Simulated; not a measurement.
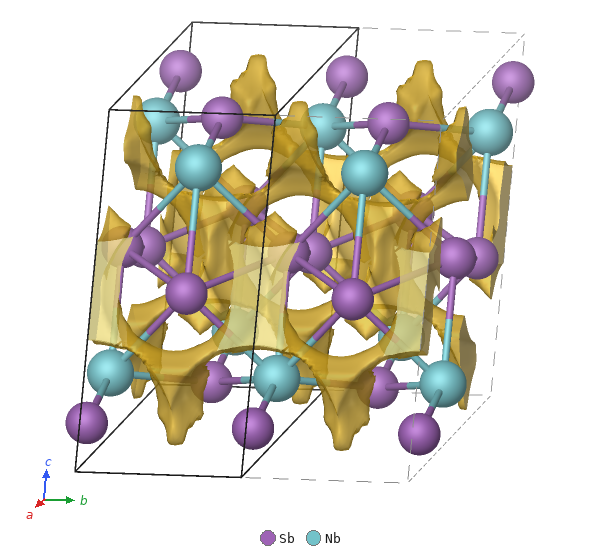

The yellow surface encloses the points that the centre of a probe sphere of radius 0.45 Å can occupy in NbSb₂ (C2/m), computed on a grid of about 0.14 Å (1×2×1 cells shown, view slightly off an axis; pale faces close the region where the box cuts it).

Atoms are hard spheres with covalent radii (Cordero): Sb 1.39 Å, Nb 1.64 Å.

Source of the atomic positions: coordinates from a relaxation with the program, DFT, PAW plane waves, pbe+U.

```xyz
12
Lattice="10.3509 0.0000 0.0000 0.0000 3.7036 0.0000 -4.2492 0.0000 7.2812" Properties=species:S:1:pos:R:3 pbc="T T T"
Sb   -0.7289    1.8518    3.9037
Sb    6.8306    1.8518    3.3775
Nb    0.1661    0.0000    5.9048
Nb    5.9356    0.0000    1.3764
Sb    2.3821    1.8518    6.4643
Sb    3.7197    1.8518    0.8169
Sb    4.4466    0.0000    3.9037
Sb    1.6552    0.0000    3.3775
Nb    5.3416    1.8518    5.9048
Nb    0.7602    1.8518    1.3764
Sb   -2.7934    0.0000    6.4643
Sb    8.8951    0.0000    0.8169
```

**Describe the connectivity of the accessible space.**

Where they connect, they form one-dimensional channels along [010].

**What share of the cell can the probe's centre reach?**

About 6.9 % of the volume (19 Å³ of 279.1 Å³).

**Give the largest included and the largest free sphere.**

The largest sphere that fits anywhere has a diameter of 2.00 Å; the largest that can travel through the crystal, about 1.2 Å.

**How does the connectivity change as the probe shrinks?**

Below a radius of about 0.62 Å the space forms one-dimensional channels along [010]. Below a radius of about 0.35 Å the space forms a two-dimensional network in layers parallel to (20-1). Below a radius of about 0.31 Å the space forms a three-dimensional network. These are grid estimates, good to about 0.05 Å.

The run behind this (6 atoms in its input) took 10 min of wall time on 2 threads of Arm Neoverse V1, with a peak memory of 0.8 GiB. Command: `dft run input.yaml --threads 2 --pin off --max-ram 4096MiB --backend cpu --events-out ev --progress --plain --runs-dir out`. The host was shared, and the program was a development build.
